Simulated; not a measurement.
# What a change does: single-point calculation on BN

System: BN (2 atoms in the cell).
Method of run A: DFT PBE+D3(BJ), scalar-relativistic, plane waves, PAW, no spin polarisation.

The structure derives from a Materials Project entry. Text and figures count atoms from 1; the logs count them from 0 in places.

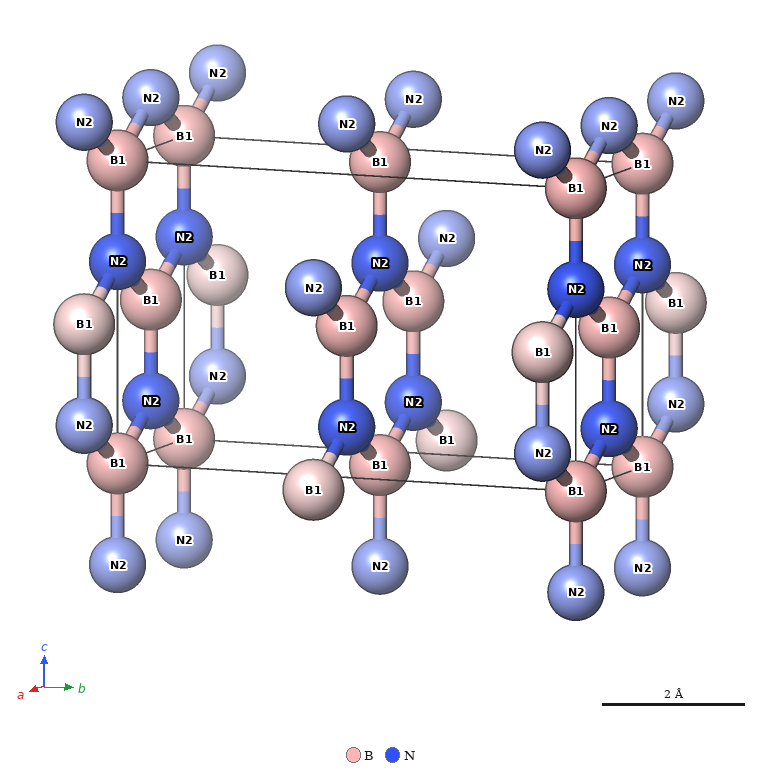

Figure 1. The structure as given in the input (ball-and-stick view of the cell 4 times as large as that of the calculation, set on its symmetry axes, seen slightly off an axis; neighbours outside the cell are drawn fainter; atoms are numbered from 1 in the order of the input). Near neighbours in the crystal (not all of them lie inside the picture): B has 3 N at 1.44 Å; N has 3 B at 1.44 Å.

## Input file, run A
```yaml
crystal:
  lattice:
    - [0.0, 3.49531583, 2.16609124]
    - [1.2516321, 0.0, 2.16609124]
    - [1.2516321, 3.49531583, 0.0]
  atoms:
    - { symbol: B, position: [4.865e-05, 4.865e-05, 0.99995135] }
    - { symbol: "N", position: [0.66665134, 0.66665134, 0.33334866] }
basis:
  ecutwfc: 420
kpoints:
  mp_grid: { grid: [12, 12, 12] }
hamiltonian:
  xc: pbe
  dispersion: d3bj
scf:
  occupations: { method: gaussian, width: 0.02 }
output:
  forces: true
  stress: true
  eigenvalues: true
  populations: true
```

Launched with:
```bash
dft run input.yaml --threads 1 --pin off --max-ram 2560MiB --backend cpu --events-out ev --progress --plain --runs-dir out
```

Hardware: 1 thread of Intel Xeon (Granite Rapids), 192 GiB of memory available, shared host.

## Output, shortened to warnings, some set-up lines, iterations and results (run A)
```
Basis set: ecut = 420 eV, 365 PW (Γ), exchange–correlation on 60×36×50 points (8 copies of the dense FFT grid, shifted against one another)
Symmetry: 4 space group operations
k-points: 280 of 1728 (time reversal used)
Initial density: superposition of atomic densities (neutral atoms: chi_scale 0, normalization atom), corrected by the library's trained network
[...]
SCF iter   1: F=—  HF=-542.678433 eV  |F-HF|=—  |Δ(HF+E_count)|=         —  Δρ=1.82e-3  dr2=2.57e-4  ethr=1.77e-3  ⟨swp⟩=4.9  Hψ=15272  notcnv=0
SCF iter   2: F=—  HF=-542.679368 eV  |F-HF|=—  |Δ(HF+E_count)|=   9.35e-4  Δρ=9.08e-4  dr2=4.03e-5  ethr=3.21e-6  ⟨swp⟩=2.0  Hψ=6716  notcnv=0
SCF iter   3: F=—  HF=-542.679510 eV  |F-HF|=—  |Δ(HF+E_count)|=   1.42e-4  Δρ=4.91e-4  dr2=7.78e-6  ethr=5.04e-7  ⟨swp⟩=2.3  Hψ=3273  notcnv=0
SCF iter   4: F=—  HF=-542.679579 eV  |F-HF|=—  |Δ(HF+E_count)|=   6.88e-5  Δρ=1.25e-4  dr2=5.50e-7  ethr=9.73e-8  ⟨swp⟩=2.1  Hψ=3303  notcnv=0
SCF iter   5: F=-542.679586 eV  HF=-542.679585 eV  |F-HF|=2.02e-7  |Δ(HF+E_count)|=   6.31e-6  Δρ=2.93e-5  dr2=5.83e-8  ethr=6.87e-9  ⟨swp⟩=2.0  Hψ=3314  notcnv=0
SCF iter   6: F=-542.679586 eV  HF=-542.679586 eV  |F-HF|=4.59e-9  |Δ(HF+E_count)|=   2.16e-7  Δρ=3.25e-6  dr2=4.37e-10  ethr=7.29e-10  ⟨swp⟩=2.3  Hψ=7894  notcnv=0
SCF 1 converged in 6 iterations: F = -542.679586 eV  dr2 = 4.37e-10
SCF converged after 6 iterations
Free energy (F): -542.679586 eV
Harris-Foulkes:  -542.679586 eV  (|F-HF|=4.59e-9)
Internal energy: -542.679586 eV  (E = F + TS)
E sigma→0 (E₀):  -542.679586 eV
Fermi energy:    6.259440 eV
--- Per-component energies (eV) ---
  E_band       = -23.178190
  E_kinetic    = 183.463974
  E_local      = -373.563643  (includes V_loc(G=0)·N_el)
  E_nonlocal   = 57.845394
  E_hartree    = 123.159992
  E_xc         = -92.205999
  E_vxc        = -114.388686  (∫ρ·V_xc dr)
  E_paw        = -206.830069  (= ΣΔE_a)
  E_vpaw       = -22.855382  (= ΣTr[D̂ρ^β])
  E_aug_tail   = 0.000100  (compensation charges beyond the density's cutoff)
  E_ewald      = -234.283781
  E_disp       = -0.265554  (pairwise vdW)
  E_smearing   = -0.000000  (= −TS)
  E_closure    = 0.000000  (closes the sum)
  Σ components = -542.679586   (vs F -542.679586, Δ=0.00e0)
--- Forces (eV/Å), atoms counted from 1 ---
  atom   1  B     -0.00000000     0.00000000     0.00942579
  atom   2  N      0.00000000    -0.00000000    -0.00942361
  max |Σ_I F_I| component: 2.18e-6 eV/Å
--- Stress (GPa, compression-positive) ---
        1.707939       0.000000       0.000000
        0.000000      -1.014356      -0.000000
        0.000000      -0.000000       1.748534
  P = ⅓ Tr σ = 0.8140 GPa (8.140 kbar)
--- Löwdin populations: 2 sites ---
  site symbol       q [e]
     0      B      2.6024
     1      N      5.3378
  spilling = 0.007468 (of n_electrons = 8.000000)
```

For run B the input was changed thus:
```diff
-    - [0.0, 3.49531583, 2.16609124]
-    - [1.2516321, 0.0, 2.16609124]
-    - [1.2516321, 3.49531583, 0.0]
+    - [0.0, 3.1531335846, 2.1630227453]
+    - [1.2516197236, 0.0, 2.1630227453]
+    - [1.2516197236, 3.1531335846, 0.0]
-    - { symbol: B, position: [4.865e-05, 4.865e-05, 0.99995135] }
-    - { symbol: "N", position: [0.66665134, 0.66665134, 0.33334866] }
+    - { symbol: B, position: [0.0001587785, 0.0001587785, 0.9998412215] }
+    - { symbol: "N", position: [0.6665412115, 0.6665412115, 0.3334587885] }
-  mp_grid: { grid: [12, 12, 12] }
+  mp_grid: { grid: [18, 18, 18] }
+  mixing: { algorithm: anderson, beta: 0.7, ndim: 2 }
-  populations: true
```

How does run B compare with run A?

With the same functional and potentials, run B lies 1.7 meV per atom higher (other lines of the input change too). The gap on the mesh goes from 3.85 to 3.23 eV. The pressure goes from 0.81 to 2.30 GPa. The volume per atom goes from 9.48 to 8.54 Å³. The SCF takes 5 iterations against 6. The irreducible k-points go from 280 to 865. The plane waves at Γ go from 365 to 333. On the same kind of shared host run B took about 2 times as long.

## Output, shortened to warnings, some set-up lines, iterations and results (run B)
```
Basis set: ecut = 420 eV, 333 PW (Γ), exchange–correlation on 54×36×48 points (8 copies of the dense FFT grid, shifted against one another)
Symmetry: 4 space group operations
k-points: 865 of 5832 (time reversal used)
Initial density: superposition of atomic densities (neutral atoms: chi_scale 0, normalization atom), corrected by the library's trained network
[...]
SCF iter   1: F=—  HF=-542.674950 eV  |F-HF|=—  |Δ(HF+E_count)|=         —  Δρ=1.51e-3  dr2=8.10e-5  ethr=1.77e-3  ⟨swp⟩=5.0  Hψ=46981  notcnv=0
SCF iter   2: F=—  HF=-542.676030 eV  |F-HF|=—  |Δ(HF+E_count)|=   1.08e-3  Δρ=6.11e-4  dr2=1.98e-5  ethr=1.01e-6  ⟨swp⟩=2.0  Hψ=20727  notcnv=0  κ⁻¹=1.0e0(r=1)
SCF iter   3: F=—  HF=-542.676105 eV  |F-HF|=—  |Δ(HF+E_count)|=   7.51e-5  Δρ=2.73e-4  dr2=5.24e-6  ethr=2.48e-7  ⟨swp⟩=2.0  Hψ=10405  notcnv=0  κ⁻¹=1.0e0(r=1)
SCF iter   4: F=—  HF=-542.676115 eV  |F-HF|=—  |Δ(HF+E_count)|=   9.87e-6  Δρ=1.09e-4  dr2=8.50e-7  ethr=6.55e-8  ⟨swp⟩=2.0  Hψ=10016  notcnv=0  κ⁻¹=1.0e0(r=1)
SCF iter   5: F=-542.676118 eV  HF=-542.676117 eV  |F-HF|=4.54e-7  |Δ(HF+E_count)|=   2.21e-6  Δρ=4.22e-5  dr2=9.80e-8  ethr=1.25e-9  ⟨swp⟩=3.4  Hψ=32527  notcnv=0
SCF 1 converged in 5 iterations: F = -542.676118 eV  dr2 = 9.80e-8
SCF converged after 5 iterations
Stability not checked: this state was not tested for a lower state beside it, because the mixer in use, unlike msr1, does not test its closes by its own steps (another_mixer; see scf.mixing.algorithm and scf.lower_state_search)
Free energy (F): -542.676118 eV
Harris-Foulkes:  -542.676117 eV  (|F-HF|=4.54e-7)
Internal energy: -542.676118 eV  (E = F + TS)
E sigma→0 (E₀):  -542.676118 eV
Fermi energy:    7.272999 eV
--- Per-component energies (eV) ---
  E_band       = -14.395773
  E_kinetic    = 183.809297
  E_local      = -321.657412  (includes V_loc(G=0)·N_el)
  E_nonlocal   = 57.891399
  E_hartree    = 101.506420
  E_xc         = -92.333611
  E_vxc        = -114.574915  (∫ρ·V_xc dr)
  E_paw        = -206.852194  (= ΣΔE_a)
  E_vpaw       = -22.880288  (= ΣTr[D̂ρ^β])
  E_aug_tail   = 0.000099  (compensation charges beyond the density's cutoff)
  E_ewald      = -264.738611
  E_disp       = -0.301505  (pairwise vdW)
  E_smearing   = -0.000000  (= −TS)
  E_closure    = -0.000000  (closes the sum)
  Σ components = -542.676118   (vs F -542.676118, Δ=0.00e0)
--- Forces (eV/Å), atoms counted from 1 ---
  atom   1  B      0.00000000     0.00000000     0.00225716
  atom   2  N      0.00000000     0.00000000    -0.00225004
  max |Σ_I F_I| component: 7.13e-6 eV/Å
--- Stress (GPa, compression-positive) ---
        2.304565       0.000000       0.000000
        0.000000       2.292060       0.000000
        0.000000       0.000000       2.299610
  P = ⅓ Tr σ = 2.2987 GPa (22.987 kbar)
```

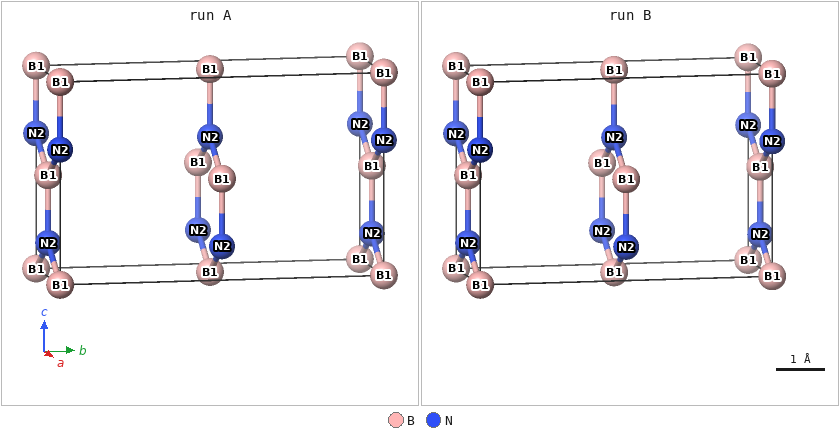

Figure 2. The two input geometries at one scale (ball-and-stick view of the cell 4 times as large as that of the calculation, set on its symmetry axes, seen slightly off an axis). No atom moves by more than 0.005 Å relative to the cell. Cell: a stays at 2.503 Å, b 6.991 → 6.306 Å (−9.8 %), c 4.332 → 4.326 Å (−0.1 %). Volume −9.9 %.

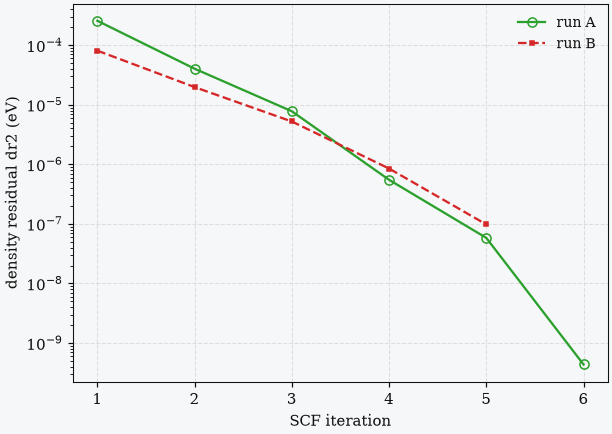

Figure 3. Convergence of the two runs: density residual dr2 against the SCF iteration. Run A takes 6 iterations in all, and run B takes 5.

## The two runs side by side

| quantity | run A | run B |
| --- | --- | --- |
| outcome | converged | converged |
| free energy per atom (eV) | −271.3398 | −271.3381 |
| gap on the mesh (eV) | 3.85 | 3.23 |
| pressure (GPa) | 0.81 | 2.30 |
| volume per atom (Å³) | 9.48 | 8.54 |
| largest force (eV/Å) | 0.009 | 0.002 |
| SCF iterations | 6 | 5 |
| irreducible k-points | 280 | 865 |
| plane waves at Γ | 365 | 333 |
| wall time (shared host) | 3.6 s | 7.1 s |
